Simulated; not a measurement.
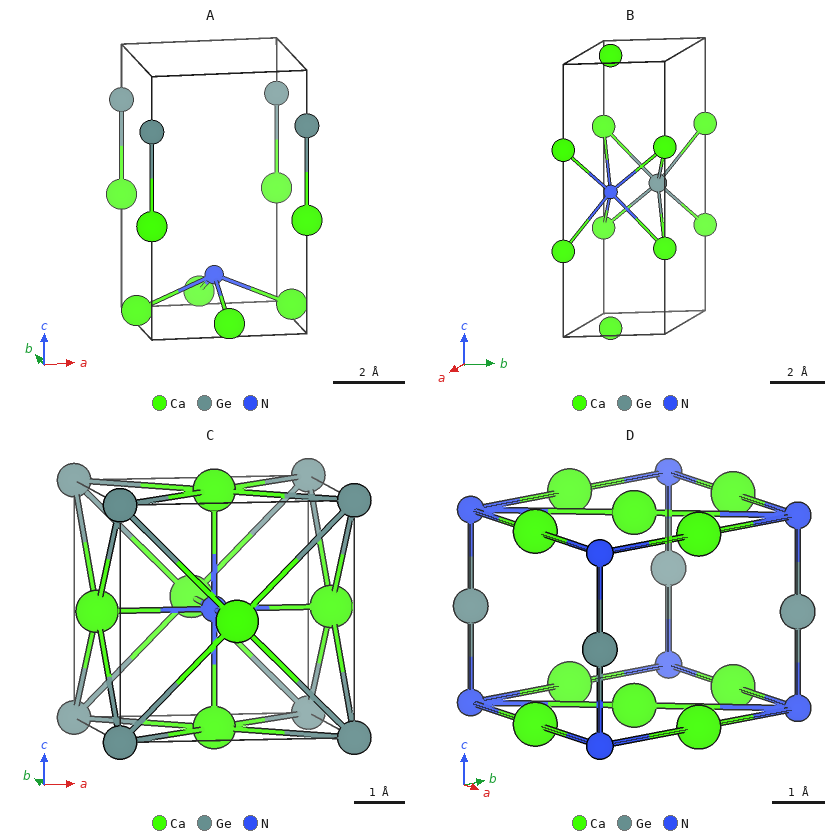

Four structures of Ca3GeN, each relaxed to rest (conventional cells in solid outline, small ones repeated, each panel with its own scale). Method: DFT PBE, scalar-relativistic, plane waves, PAW, without spin polarisation.

What are the structures shown?

A: 5 atoms a cell on a primitive tetragonal lattice, P4mm; B: 5 atoms a cell on a primitive hexagonal lattice, P-6m2; C: cubic antiperovskite, Pm-3m; D: 5 atoms a cell on a primitive hexagonal lattice, P6/mmm.

Which of these is lowest in energy, and how far above it do the others lie?

C, then B (+740 meV/atom), A (+782 meV/atom) and D (+1102 meV/atom), energies at zero smearing.

Collect the results in a table.

| panel | structure | E − E(lowest) (meV/atom) | volume (Å³/atom) | gap (eV) |
| --- | --- | --- | --- | --- |
| C | Pm-3m | 0 | 22.4 | metal |
| B | P-6m2 | 740 | 27.1 | metal |
| A | P4mm | 782 | 30.5 | metal |
| D | P6/mmm | 1102 | 27.2 | metal |

Some of these may be structure types tried for this composition rather than known phases, and the most stable form need not be among them. Gaps are taken on the k-mesh, the band path or extra points of each run.

Run times: 4 timed runs behind this (PBE cell relaxation; inputs of 5 atoms) needed 17 to 64 s of wall time each, on one thread of AMD EPYC 9R45 (Zen 5), where recorded. Launch command of the longest: `dft run input.yaml --threads 1 --pin off --max-ram 2560MiB --backend cpu --events-out ev --progress --plain --runs-dir out`. Some hosts were shared with other jobs. The program was a development build.
